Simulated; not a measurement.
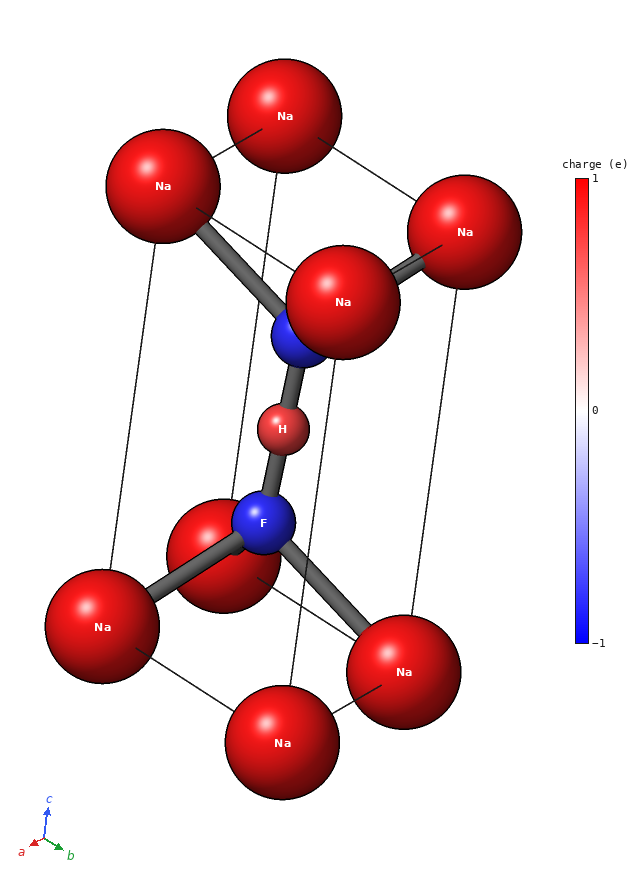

Drawn in the ball-and-stick manner and seen slightly off an axis. Atoms at the boundary of the simulation cell (the box) are drawn once for each face, edge or corner they touch. The atoms of this NaHF2 cell are coloured by their Bader charge.

Computational set-up: DFT, PAW plane waves, PBEsol, an energy cutoff of 420 eV, k-point mesh 9×9×9, Fermi-Dirac smearing of 0.1 eV, no spin polarisation.

**Who donates electrons here and who accepts them?**

Most positive: Na; most negative: F. Charges: about Na +0.9 e; H +0.7 e; F -0.8 e.

Provenance: a structure as deposited in the Crystallography Open Database, scaled to 101.4 % of the listed volume; not relaxed. It was the input of a calculation with the program.

Run time: the run behind this (4 atoms in its input) took 24 s of wall time on one thread (processor not recorded). The program was a development build.
